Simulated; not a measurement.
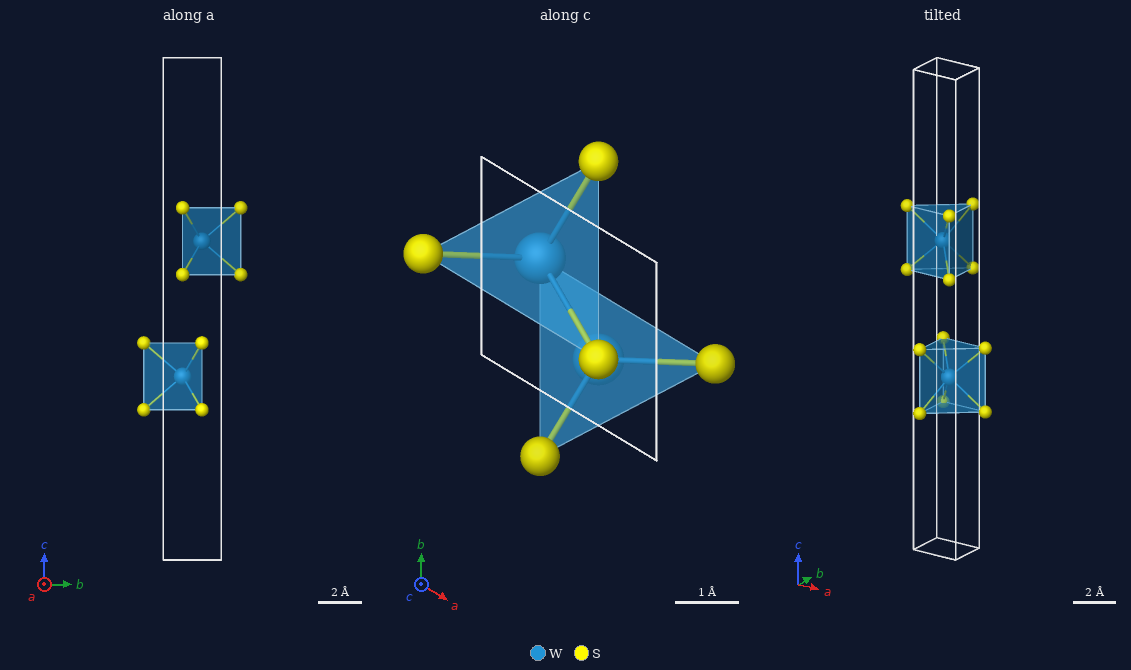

Polyhedral representation of a periodic structure, projected along the a axis, along the c axis and slightly off an axis. The box is the simulation cell; atoms on or close to its faces, edges and corners are drawn wherever they repeat. Some atoms of the next cells are drawn as well.

Notes on the structure:

- The stoichiometry is WS2.
- The cell holds 6 atoms (2 W, 4 S), Z = 2.
- The polyhedra are WS6 trigonal prisms; they share edges.
- About every W there are six S in a trigonal prismatic arrangement at about 2.4 Å. S sits among three W in a trigonal pyramidal arrangement at about 2.4 Å. Not all metal-metal contacts are counted.
- The bonds build WS2 layers parallel to (001).

Its origin is a structure listed in the Materials Project. The cell was then strained or its atoms displaced on purpose. It was run through an electronic-structure code as a DFT input.

The PBEsol single point behind this (6 atoms in its input) needed 22 s (wall time) on one thread of Intel Xeon Platinum 8488C (Sapphire Rapids), with a peak memory of 0.74 GiB. The host was shared with other jobs. The program was a development build.
